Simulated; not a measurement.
# Run report: BaCd, molecular dynamics

BaCd (Pm-3m, 2 atoms in the cell), computed with DFT LDA, scalar-relativistic, plane waves, PAW, no spin polarisation.

The structure derives from a Materials Project entry. It belongs to a series of runs on one base structure; here: as before, with the keys of group ecut set back to the reference's.

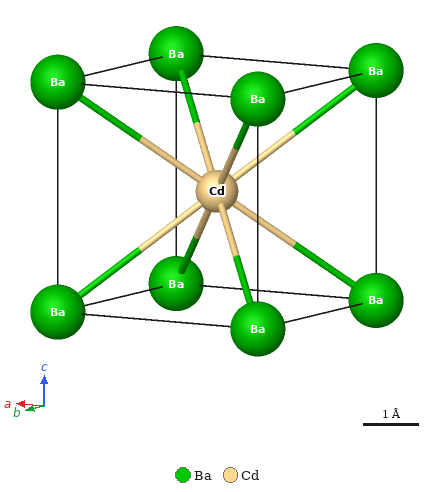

Figure 1. The structure as given in the input (ball-and-stick view of the cell of the calculation, seen at an oblique angle). Near neighbours in the crystal (not all of them lie inside the picture): Ba has 8 Cd at 3.68 Å; Cd has 8 Ba at 3.68 Å.

**Summary**

- outcome: finished
- mean temperature over the second half: 601 K
- trajectory: 3 steps, 1.5 fs
- ensemble: nvt_nose_hoover
- temperature in the input: 600 K
- time step: 0.5 fs
- space group of the start (tolerance 0.01 Å): Pm-3m (221)
- electrons treated: 30
- potential energy (free energy of the electrons) (last step): −13897.3834 eV
- Fermi energy (last step): 9.701 eV
- gap on the k-point mesh (last step): none (metallic)
- pressure (without the kinetic term) (last step): −5.14 GPa
- largest force (length of the vector) (last step): 0.033 eV/Å
- hardware: 1 thread of an x86-64 CPU, shared host
- wall time: 4.2 s
- peak memory: 0.3 GiB

**Notes**

The k-point mesh is coarse (a preliminary or cheap run), so energies and forces are approximate. Warnings of the run: the SCF threshold is looser than advised for the printed stress. So short a trajectory is not equilibrated.

**Input**
```yaml
crystal:
  lattice:
    - [4.2519734, 0.0, 0.0]
    - [0.0, 4.2519734, 0.0]
    - [0.0, 0.0, 4.2519734]
  atoms:
    - { symbol: Ba, position: [0.0, 0.0, 0.0] }
    - { symbol: Cd, position: [0.5, 0.5, 0.5] }
basis:
  ecutwfc: 420
kpoints:
  mp_grid: { grid: [1, 1, 1] }
hamiltonian:
  xc: lda
scf:
  occupations: { method: gaussian, width: 0.1 }
  max_iter: 53
output:
  forces: true
  stress: true
  eigenvalues: true
md:
  timestep: 0.5
  n_steps: 3
  ensemble: nvt_nose_hoover
  temperature: 600
  initial_velocities: maxwell_boltzmann
  seed: 12
```

Run as:
```bash
dft run input.yaml --threads 1 --pin off --max-ram 1331MiB --backend cpu --events-out ev --progress --plain --runs-dir out
```

**Output**
```
Warning: md: disabling space-group detection — thermal motion breaks the input geometry's symmetry, so no spatial operation reduces the k-mesh or symmetrises the density; time reversal is kept, so that k and −k are solved as one point where they differ and the mesh holds both, and exact exchange and, on two spinor components, a DFT+U term hold to it where the run has them: on two components no moment then forms, and a state that bears one, which a typed moment (crystal.atoms[].spin; refused beside efield: under a hybrid functional) reaches, can lie lower, under hf by electronvolts; crystal.symmetry.detect: false (a key that needs symmetry detection or time reversal refuses this as the deck is read) with time_reversal: false beside it drops time reversal too
Warning: output.stress: scf.convergence.dr2_threshold = 1e-7 eV (the SCF's general default) is looser than the 2e-10 eV advised for a printed stress (1e-10 eV for each atom of the cell: 2). What an SCF threshold leaves in a stress goes as its square root, and in the free energy as the threshold itself, and one threshold admits the most on a small cell: of the crystals measured, under no hybrid functional and no lock of the moments, on runs that ended without the residual-converged pass, on stresses that held no estimate of that error, the worst erred by over 100 MPa in a component at 1e-7 eV an atom and by under 5 at 1e-10. Set scf.convergence.dr2_threshold to 2e-10 eV or tighter. The threshold is an SCF's pass mark: one that does not reach it within its budget of iterations ends unconverged, or closes short of it on a stop that the run arms, and scf.convergence.dr2_threshold's page says what that costs each kind of run
Engine: dft, x86_64-unknown-linux-gnu
Pseudopotentials: kind: paw
Pseudopotential: Ba, paw, valence charge 10, recommended cutoff 420 eV (normal), Ba.paw
Pseudopotential: Cd, paw, valence charge 20, recommended cutoff 420 eV (normal), Cd.paw
Functional definition: SPW92
  exchange = slater_x
  correlation = pw_c
Crystal: 2 atoms, lattice volume = 76.873 Å³
Basis set: ecut = 420 eV, 1503 PW (Γ)
Bands: 19, of which v1, the nominal top of the filled ones, is band 15 counted from 1 (14 counted from 0)
Symmetry: 1 space group operations
k-points: 1
Non-local potential: Ba, projectors of the file, l = 0: 3, l = 1: 2, l = 2: 2, l = 3: 2
Non-local potential: Cd, projectors of the file, l = 0: 3, l = 1: 2, l = 2: 2, l = 3: 1
PAW form: soft (Blöchl's): semilocal exchange-correlation on the pseudo side does not see the compensation charge
PAW frozen core: Ba, regenerated for the run's functional, and the local potential with it (the file was generated under x = pbe(κ = 0.804, μ = 0.2195149727645171), c = pbe(β = 0.06672455060314922))
PAW frozen core: Cd, regenerated for the run's functional, and the local potential with it (the file was generated under x = pbe(κ = 0.804, μ = 0.2195149727645171), c = pbe(β = 0.06672455060314922))
PAW one-centre angular grid: Ba, 194 points (default); XC on 64 Gauss nodes
PAW one-centre angular grid: Cd, 590 points (default); XC on 64 Gauss nodes
Initial density: superposition of atomic densities (neutral atoms: chi_scale 0, normalization atom), corrected by the library's trained network
Initial wavefunctions: pseudopotential atomic-orbital guess
Functional: x = slater, c = lda
SCF iter   1: F=—  HF=-13898.195294 eV  |F-HF|=—  |Δ(HF+E_count)|=         —  Δρ=3.08e-2  dr2=2.07e0  ethr=1.77e-3  ⟨swp⟩=5.0  Hψ=90  notcnv=0
preconditioner: auto → Kerker (q_TF=auto, 2.332 Å⁻¹)  [metal: Δε(μ)=0.000 eV  Ē_g=11.425 eV  σ=0.100 eV  W_gap=0.00  n_scr=18 (ndim 8)  ℏωp=18.9 eV  f_vac=0.000  D(μ)=22.57/eV (n_scr^D=484)]
SCF iter   2: F=—  HF=-13897.857973 eV  |F-HF|=—  |Δ(HF+E_count)|=   3.37e-1  Δρ=2.24e-2  dr2=1.16e0  ethr=1.77e-3  ⟨swp⟩=3.0  Hψ=34  notcnv=0
SCF iter   3: F=—  HF=-13897.443987 eV  |F-HF|=—  |Δ(HF+E_count)|=   4.14e-1  Δρ=7.56e-3  dr2=1.47e-1  ethr=1.77e-3  ⟨swp⟩=3.0  Hψ=28  notcnv=0
SCF iter   4: F=—  HF=-13897.383184 eV  |F-HF|=—  |Δ(HF+E_count)|=   6.08e-2  Δρ=2.73e-3  dr2=4.09e-3  ethr=4.90e-4  ⟨swp⟩=3.0  Hψ=49  notcnv=0
SCF iter   5: F=—  HF=-13897.383315 eV  |F-HF|=—  |Δ(HF+E_count)|=   1.31e-4  Δρ=7.79e-4  dr2=7.62e-4  ethr=1.36e-5  ⟨swp⟩=2.0  Hψ=35  notcnv=0
SCF iter   6: F=—  HF=-13897.383287 eV  |F-HF|=—  |Δ(HF+E_count)|=   2.74e-5  Δρ=5.40e-4  dr2=3.90e-4  ethr=2.54e-6  ⟨swp⟩=2.0  Hψ=20  notcnv=0
SCF iter   7: F=—  HF=-13897.383264 eV  |F-HF|=—  |Δ(HF+E_count)|=   2.35e-5  Δρ=1.32e-4  dr2=2.05e-5  ethr=1.30e-6  ⟨swp⟩=1.0  Hψ=19  notcnv=0
SCF iter   8: F=—  HF=-13897.383312 eV  |F-HF|=—  |Δ(HF+E_count)|=   4.79e-5  Δρ=1.85e-5  dr2=3.18e-7  ethr=6.82e-8  ⟨swp⟩=2.0  Hψ=34  notcnv=0
SCF iter   9: F=-13897.383312 eV  HF=-13897.383312 eV  |F-HF|=3.86e-8  |Δ(HF+E_count)|=   6.32e-8  Δρ=7.63e-6  dr2=8.26e-8  ethr=3.33e-10  ⟨swp⟩=6.0  Hψ=95  notcnv=0
SCF 1 converged in 9 iterations: F = -13897.383312 eV  dr2 = 8.26e-8
  greatest PAW one-centre occupation: 1.000 electrons in one spin orbital (limit 2), on the Cd atom at site 1 (counted from 0), in its partial waves of l = 0
md step     0: t =     0.00 fs  T =   600.0 K  F+E_penalty+E_count = -13897.38331158 eV  E_kin = 0.077556 eV  conserved = -13897.30575558 eV  P_inst = -4.9229 GPa  (9 SCF iters)
Initial density: handed on by an earlier stage of this run
Initial wavefunctions: those handed on with the density
iter 1 solved again at ethr=1.75e-8 eV; its pass at ethr=3.10e-3 eV (dr2=5.26e-6 eV) is discarded
SCF iter   1: F=—  HF=-13897.383326 eV  |F-HF|=—  |Δ(HF+E_count)|=         —  Δρ=7.35e-5  dr2=5.62e-6  ethr=1.75e-8  ⟨swp⟩=3.0  Hψ=103  notcnv=0
preconditioner: auto → Kerker (q_TF=auto, 2.332 Å⁻¹)  [metal: Δε(μ)=0.000 eV  Ē_g=11.735 eV  σ=0.100 eV  W_gap=0.00  n_scr=18 (ndim 8)  ℏωp=18.9 eV  f_vac=0.000  D(μ)=22.57/eV (n_scr^D=484)]
SCF iter   2: F=—  HF=-13897.383326 eV  |F-HF|=—  |Δ(HF+E_count)|=   4.95e-7  Δρ=4.73e-5  dr2=2.61e-6  ethr=1.75e-8  ⟨swp⟩=1.0  Hψ=19  notcnv=0
SCF iter   3: F=—  HF=-13897.383325 eV  |F-HF|=—  |Δ(HF+E_count)|=   2.48e-7  Δρ=1.96e-5  dr2=5.59e-7  ethr=8.70e-9  ⟨swp⟩=2.0  Hψ=30  notcnv=0
SCF iter   4: F=-13897.383325 eV  HF=-13897.383325 eV  |F-HF|=3.71e-8  |Δ(HF+E_count)|=   4.36e-8  Δρ=7.49e-6  dr2=7.91e-8  ethr=3.33e-10  ⟨swp⟩=4.0  Hψ=76  notcnv=0
SCF 2 converged in 4 iterations: F = -13897.383325 eV  dr2 = 7.91e-8
md step     1: t =     0.50 fs  T =   600.1 K  F+E_penalty+E_count = -13897.38332517 eV  E_kin = 0.077570 eV  conserved = -13897.30575561 eV  P_inst = -4.9229 GPa  (4 SCF iters)
iter 1 solved again at ethr=1.88e-8 eV; its pass at ethr=3.10e-3 eV (dr2=5.64e-6 eV) is discarded
SCF iter   1: F=—  HF=-13897.383367 eV  |F-HF|=—  |Δ(HF+E_count)|=         —  Δρ=7.30e-5  dr2=5.96e-6  ethr=1.88e-8  ⟨swp⟩=3.0  Hψ=103  notcnv=0
SCF iter   2: F=—  HF=-13897.383366 eV  |F-HF|=—  |Δ(HF+E_count)|=   4.70e-7  Δρ=4.81e-5  dr2=2.92e-6  ethr=1.88e-8  ⟨swp⟩=1.0  Hψ=19  notcnv=0
SCF iter   3: F=—  HF=-13897.383366 eV  |F-HF|=—  |Δ(HF+E_count)|=   3.29e-7  Δρ=1.21e-5  dr2=2.06e-7  ethr=9.73e-9  ⟨swp⟩=2.0  Hψ=30  notcnv=0
SCF iter   4: F=—  HF=-13897.383366 eV  |F-HF|=—  |Δ(HF+E_count)|=   1.80e-8  Δρ=9.94e-6  dr2=1.45e-7  ethr=3.33e-10  ⟨swp⟩=4.0  Hψ=71  notcnv=0
SCF iter   5: F=-13897.383366 eV  HF=-13897.383366 eV  |F-HF|=1.09e-9  |Δ(HF+E_count)|=   1.37e-8  Δρ=1.94e-6  dr2=4.35e-9  ethr=3.33e-10  ⟨swp⟩=3.0  Hψ=59  notcnv=0
SCF 3 converged in 5 iterations: F = -13897.383366 eV  dr2 = 4.35e-9
md step     2: t =     1.00 fs  T =   600.4 K  F+E_penalty+E_count = -13897.38336597 eV  E_kin = 0.077610 eV  conserved = -13897.30575560 eV  P_inst = -4.9227 GPa  (5 SCF iters)
iter 1 solved again at ethr=1.79e-8 eV; its pass at ethr=3.10e-3 eV (dr2=5.36e-6 eV) is discarded
SCF iter   1: F=—  HF=-13897.383435 eV  |F-HF|=—  |Δ(HF+E_count)|=         —  Δρ=7.35e-5  dr2=5.71e-6  ethr=1.79e-8  ⟨swp⟩=3.0  Hψ=103  notcnv=0
SCF iter   2: F=—  HF=-13897.383434 eV  |F-HF|=—  |Δ(HF+E_count)|=   5.36e-7  Δρ=4.74e-5  dr2=2.69e-6  ethr=1.79e-8  ⟨swp⟩=1.0  Hψ=19  notcnv=0
SCF iter   3: F=—  HF=-13897.383434 eV  |F-HF|=—  |Δ(HF+E_count)|=   3.09e-7  Δρ=1.50e-5  dr2=3.23e-7  ethr=8.97e-9  ⟨swp⟩=2.0  Hψ=30  notcnv=0
SCF iter   4: F=—  HF=-13897.383434 eV  |F-HF|=—  |Δ(HF+E_count)|=   2.66e-8  Δρ=8.81e-6  dr2=1.15e-7  ethr=3.33e-10  ⟨swp⟩=4.0  Hψ=70  notcnv=0
SCF iter   5: F=-13897.383434 eV  HF=-13897.383434 eV  |F-HF|=9.75e-9  |Δ(HF+E_count)|=   1.09e-8  Δρ=3.47e-6  dr2=2.03e-8  ethr=3.33e-10  ⟨swp⟩=4.0  Hψ=56  notcnv=0
SCF 4 converged in 5 iterations: F = -13897.383434 eV  dr2 = 2.03e-8
md step     3: t =     1.50 fs  T =   600.9 K  F+E_penalty+E_count = -13897.38343394 eV  E_kin = 0.077678 eV  conserved = -13897.30575550 eV  P_inst = -4.9223 GPa  (5 SCF iters)
```

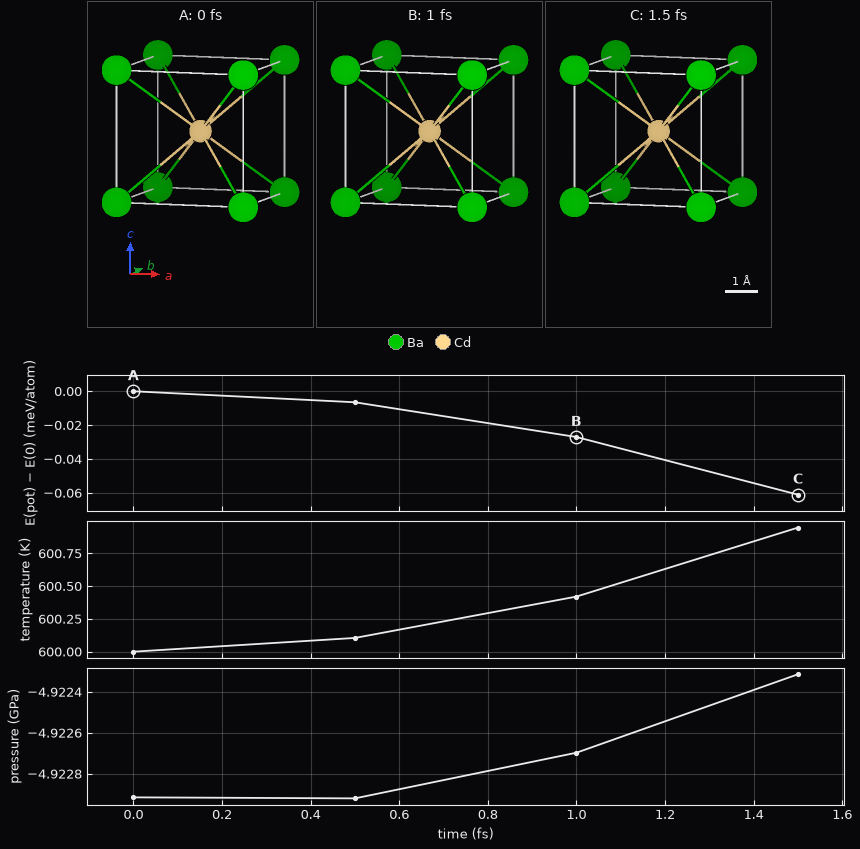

Figure 2. Frames of the molecular dynamics (ball-and-stick, simulation cell, seen slightly off an axis) above the curves, on which the letters mark them. The trajectory kept here has 4 frames over 1.5 fs. The temperature starts at 600 K, ranges from 600 to 601 K and averages 601 K over the second half. The potential energy ends 0.1 meV/atom below its first value. The conserved quantity stays within 0 meV/atom. With the common drift removed, the root-mean-square displacement is 0.00 Å.

```
SCF converged after 5 iterations
Free energy (F): -13897.383434 eV
Harris-Foulkes:  -13897.383434 eV  (|F-HF|=9.75e-9)
Internal energy: -13897.270596 eV  (E = F + TS)
E sigma→0 (E₀):  -13897.327015 eV
Entropy (-TS):   -0.112838 eV (-56.419 meV/atom)
Fermi energy:    9.700891 eV
--- Per-component energies (eV) ---
  E_band       = -582.377978
  E_kinetic    = 673.340456
  E_local      = -4342.310533  (includes V_loc(G=0)·N_el)
  E_nonlocal   = 101.915180
  E_hartree    = 1960.941124
  E_xc         = -340.475962
  E_vxc        = -354.869715  (∫ρ·V_xc dr)
  E_paw        = -9006.386973  (= ΣΔE_a)
  E_vpaw       = -582.335430  (= ΣTr[D̂ρ^β])
  E_aug_tail   = 0.000009  (compensation charges beyond the density's cutoff)
  E_ewald      = -2945.342980
  E_core_change = 1.049084  (= ΣΔE_core)
  E_smearing   = -0.112838  (= −TS)
  E_closure    = -0.000000  (closes the sum)
  Σ components = -13897.383434   (vs F -13897.383434, Δ=0.00e0)
--- Forces (eV/Å), atoms counted from 1 ---
  atom   1  Ba    -0.02197417    -0.02405786     0.00665447
  atom   2  Cd     0.02186434     0.02393792    -0.00662093
  max |Σ_I F_I| component: 1.20e-4 eV/Å
--- Stress (GPa, compression-positive) ---
       -5.137764       0.000127      -0.000035
        0.000127      -5.137489      -0.000039
       -0.000035      -0.000039      -5.139277
  P = ⅓ Tr σ = -5.1382 GPa (-51.382 kbar)
--- Band table (eV) ---
  k-point 0: bands = ["-95.6712", "-56.8091", "-56.8091", "-56.8091", "-18.3977", "-3.5020", "-3.5019", "-3.5019", "-1.7717", "-1.7716", "-1.6958", "-1.6958", "-1.6958", "2.7429", "9.7009", "9.7009", "11.5202", "11.5202", "11.5203"]
--- MD trajectory: 3 steps, t = 0.0 → 1.5 fs ---
  final state: T = 600.9 K   F+E_penalty+E_count = -13897.38343394 eV   E_kin = 0.077678 eV
  conserved energy: peak-to-peak 1.072e-7 eV (5.359e-8 eV/atom) over 1.5 fs
```

**File md.tsv**
```
# step	time_fs	lagrangian_ev	e_kin_ev	conserved_ev	temperature_k	n_scf	instantaneous_pressure_gpa	pulay_correction_pressure_gpa	volume_ang3	basis_selection	selection_volumetric_strain	selection_max_deviatoric_strain	pulay_correction_read	pulay_correction_kernel_widenings	a_ang	b_ang	c_ang	alpha_deg	beta_deg	gamma_deg	quantum_kinetic_energy_ev	gyration_radius_ang	target_temperature_k	e_deformation_potential
0	0.000000	-1.3897383312e4	7.7555999359e-2	-1.3897305756e4	600.0000	9	-4.9229153323e0	9.1863825338e-3	nan	nan	nan	nan	nan	nan	nan	nan	nan	nan	nan	nan	nan	nan	nan	0.0000000000e0
1	0.500000	-1.3897383325e4	7.7569562637e-2	-1.3897305756e4	600.1049	4	-4.9229204147e0	9.1863178242e-3	nan	nan	nan	nan	nan	nan	nan	nan	nan	nan	nan	nan	nan	nan	nan	0.0000000000e0
2	1.000000	-1.3897383366e4	7.7610366876e-2	-1.3897305756e4	600.4206	5	-4.9226973260e0	9.1863793139e-3	nan	nan	nan	nan	nan	nan	nan	nan	nan	nan	nan	nan	nan	nan	nan	0.0000000000e0
3	1.500000	-1.3897383434e4	7.7678433725e-2	-1.3897305756e4	600.9472	5	-4.9223136541e0	9.1864959548e-3	nan	nan	nan	nan	nan	nan	nan	nan	nan	nan	nan	nan	nan	nan	nan	0.0000000000e0
```

**Trajectory as extended XYZ (Å, eV, eV/Å), 4 frames, from step=0 to step=3**
```
2
Lattice="4.2520 0.0000 0.0000 0.0000 4.2520 0.0000 0.0000 0.0000 4.2520" Properties=species:S:1:pos:R:3:forces:R:3 step=0 time_fs=0.0 energy=-13897.38331 temperature=600.0 pressure_GPa=-4.92
Ba    0.0000    0.0000    0.0000    0.0000   0.0000   0.0000
Cd    2.1260    2.1260    2.1260    0.0000   0.0000   0.0000
2
Lattice="4.2520 0.0000 0.0000 0.0000 4.2520 0.0000 0.0000 0.0000 4.2520" Properties=species:S:1:pos:R:3:forces:R:3 step=1 time_fs=0.5 energy=-13897.38333 temperature=600.1 pressure_GPa=-4.92
Ba   -0.0007   -0.0008    0.0002   -0.0074  -0.0081   0.0023
Cd    2.1269    2.1270    2.1257    0.0072   0.0078  -0.0022
2
Lattice="4.2520 0.0000 0.0000 0.0000 4.2520 0.0000 0.0000 0.0000 4.2520" Properties=species:S:1:pos:R:3:forces:R:3 step=2 time_fs=1.0 energy=-13897.38337 temperature=600.4 pressure_GPa=-4.92
Ba   -0.0015   -0.0016    0.0004   -0.0146  -0.0160   0.0044
Cd    2.1278    2.1279    2.1254    0.0146   0.0160  -0.0044
2
Lattice="4.2520 0.0000 0.0000 0.0000 4.2520 0.0000 0.0000 0.0000 4.2520" Properties=species:S:1:pos:R:3:forces:R:3 step=3 time_fs=1.5 energy=-13897.38343 temperature=600.9 pressure_GPa=-4.92
Ba   -0.0022   -0.0024    0.0007   -0.0220  -0.0241   0.0067
Cd    2.1287    2.1289    2.1252    0.0219   0.0239  -0.0066
```
